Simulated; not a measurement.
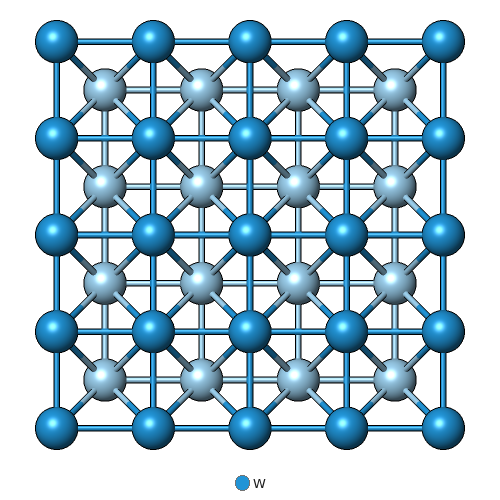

The system is N on a W(100) slab cut from the Fm-3m phase, its upper half relaxed before the scan (12 atoms of substrate and one adsorbate in a 2 × 2 cell); the picture shows it without the atoms that are moved over the map. N is moved over the surface cell; relaxed at each place: the height of the adsorbate's atoms; substrate rigid; the origin of the map has the adsorbate above W9. Places are given modulo a cell vector. The map is drawn in real space over the plane of the surface. The grid has 6 × 6 points; 10 points were computed and 26 follow by symmetry. Places are given in fractions of the 1 × 1 surface cell. Energies: eV, counted from the lowest grid point. The calculation used an electronic-structure code, DFT PBE, scalar-relativistic, plane waves, PAW. Settings: cutoff 420 eV, k-mesh 5×5×1, gaussian smearing 0.1 eV, no spin polarisation.

Range: position of N13 along the first surface vector from 0.000 to 0.833; position of N13 along the second surface vector from 0.000 to 0.833.

Predict the map.

Answer. The lowest grid point is at a fourfold hollow over a second-layer W atom, (3/6, 3/6) of the cell vectors. The highest grid point, the top site over a surface W atom, (0/6, 0/6) of the cell vectors, lies 2.89 eV above the lowest. On the interpolated surface the easiest way out of the lowest well to its copy in the next cell or period passes a barrier of about 1.5 eV. At the lowest point the adsorbate has 4 W at 2.06 Å as nearest neighbours, at the highest 1 W at 1.75 Å. Its relaxed height above the top atom is 0.42 Å at the lowest and 1.75 Å at the highest point.

| second ↓, first → | 0/6 | 1/6 | 2/6 | 3/6 | 4/6 | 5/6 |
| --- | --- | --- | --- | --- | --- | --- |
| 5/6 | 2.75 | 2.62 | 2.13 | 1.51 | 2.13 | 2.62 |
| 4/6 | 2.20 | 2.13 | 1.75 | 1.07 | 1.75 | 2.13 |
| 3/6 | 1.50 | 1.51 | 1.07 | 0.00 | 1.07 | 1.51 |
| 2/6 | 2.20 | 2.13 | 1.75 | 1.07 | 1.75 | 2.13 |
| 1/6 | 2.75 | 2.62 | 2.13 | 1.51 | 2.13 | 2.62 |
| 0/6 | 2.89 | 2.75 | 2.20 | 1.50 | 2.20 | 2.75 |

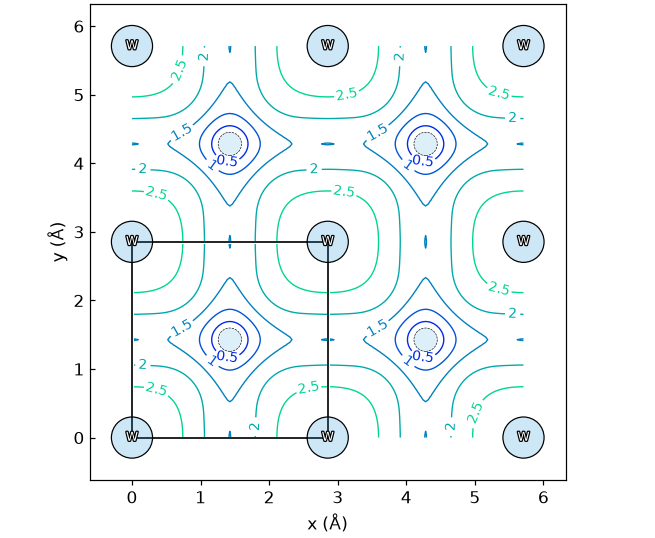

In the figure: contour lines labelled in eV, labelled circles for the atoms of the top layer and small ones for the second layer, the outline of one cell of the 2 × 2 shown. Between grid points the surface is interpolated.

The whole map (10 points run) took 9.7 min on 4 threads of Arm Neoverse V2, with other jobs on the host.

PAW datasets: the set soft_1.
